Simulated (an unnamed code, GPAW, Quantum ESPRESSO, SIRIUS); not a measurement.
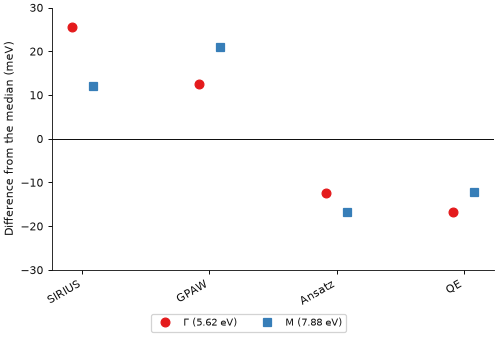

Lowest conduction level at each named k point, counted from the valence-band top at M, for SiO₂, space group P6_322 (No. 182), 12 atoms in the cell; a = 5.069 Å, c = 8.558 Å (hexagonal axes). Four programs ran PBE (no spin polarisation, no spin-orbit coupling) on the same cell and 6×6×3 k mesh. The plot shows each result less the median of the plane-wave runs, which the legend gives. The cell is at 4 GPa in the unnamed code.

Question: How well do the programs agree?

Answer: The plane-wave programs (unnamed code, GPAW, Quantum ESPRESSO and SIRIUS) agree within 43 meV at these points.

```
         program         kind  valence electrons  Γ (eV)  M (eV)
          SIRIUS  plane waves                 64   5.649   7.892
            GPAW  plane waves                 64   5.636   7.901
         unnamed  plane waves                 64   5.611   7.863
Quantum ESPRESSO  plane waves                 64   5.607   7.868
```

Settings. PseudoDojo 0.4.1 PBE standard (scalar relativistic), 1152 eV cutoff, Fermi-Dirac smearing of 0.05 eV (SIRIUS). GPAW PAW data sets (gpaw-data 1.2.1), 800 eV cutoff, Fermi-Dirac smearing of 0.05 eV (GPAW 26.7.0). Unnamed-code PAW, 420 eV cutoff, Fermi-Dirac smearing of 0.05 eV (unnamed code). SSSP 1.3 efficiency PBE, 748 eV cutoff, Fermi-Dirac smearing of 0.05 eV (Quantum ESPRESSO 7.5).

LDA, GGA and most meta-GGA functionals understate gaps. The usual form of SiO2 is α-quartz.

Wall times with 12 atoms in the input: PBE single point in the unnamed code, 4.6 s on 4 threads. The hosts were shared, and the unnamed code was a development build.
